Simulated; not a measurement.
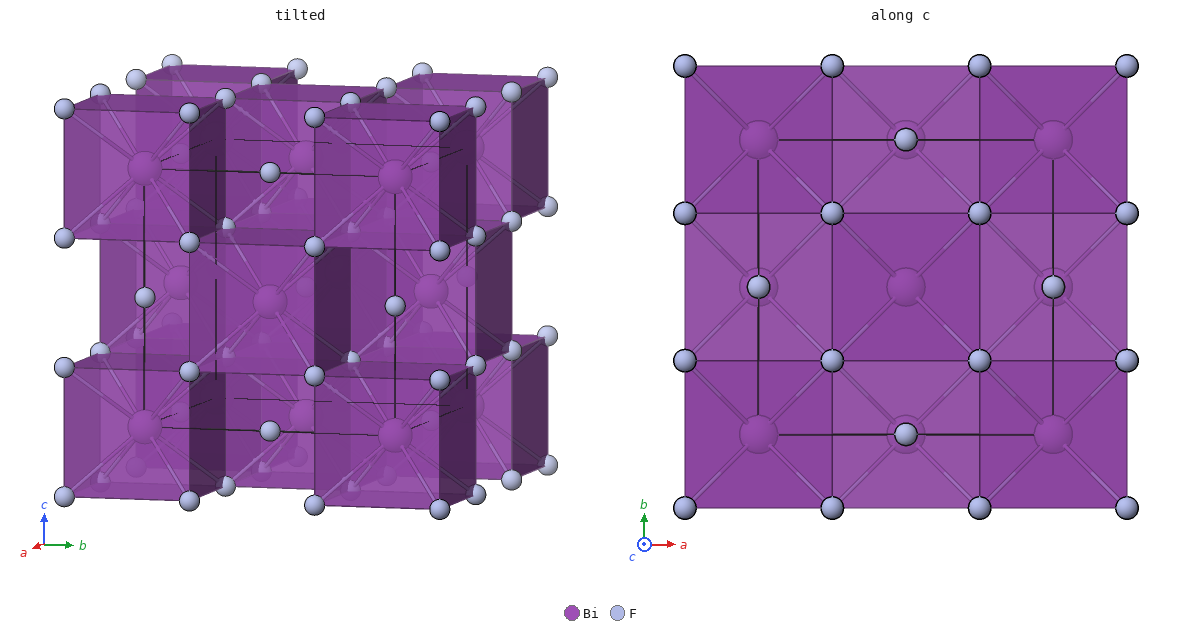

Polyhedral drawing of the structure, looking slightly off an axis and along the c axis. The edges of the conventional unit cell are marked. Some neighbours outside the box are added. Cell: a = 5.84 Å, b = 5.84 Å, c = 5.84 Å, α = 90.00°, β = 90.00°, γ = 90.00°.

Note that this is a structure as deposited in the Crystallography Open Database, scaled to 98.8 % of the listed volume, and that it hasn't been relaxed. It went into a calculation with the program.

> Give a description of the structure.

It has the composition BiF3. It is face-centred cubic, space group Fm-3m (No. 225). In terms of structure types, this is D0₃ (BiF₃ or Fe₃Al type). Cell content: 4 Bi, 12 F, that is 4 formula units. The polyhedra are BiF8 cubes; they share edges. Each Bi atom is coordinated by eight F in a cubic arrangement at about 2.5 Å. F takes two kinds of site: 4b with no bonds drawn; 8c with four Bi in a tetrahedral arrangement at about 2.5 Å.

Method used: DFT, PAW plane waves, PBE. It ran with a kinetic-energy cutoff of 420 eV, k-points about 0.23 Å⁻¹ apart, Fermi-Dirac smearing of 0.041 eV, no spin polarisation.

> Classify it as metallic or gapped, with the value.

An insulator at this level, with a gap of 3.88 eV on the k-mesh.

> What are the atomic charges by Bader's partition?

Bi +2.22 e; F -0.74 e.

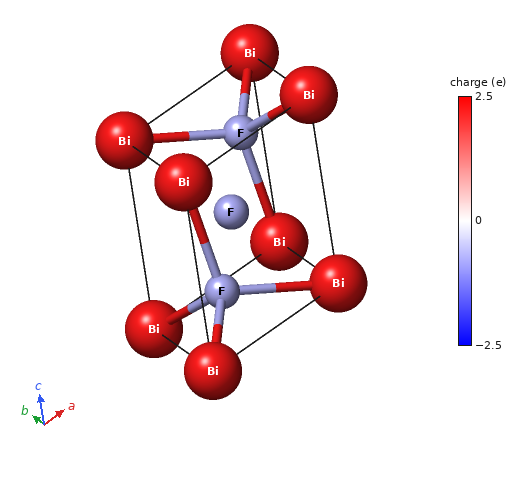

The atoms coloured by those charges. The run's cell of 4 atoms is drawn, so axes and origin can differ from the first picture.

> Can this geometry be taken as optimised?

No. All forces vanish to within 0.01 eV/Å. The pressure is -3.2 GPa, so the cell would contract.

Timing: the run behind this (4 atoms in its input) needed 21 s (wall time) on one thread (processor not recorded). The program was a development build.
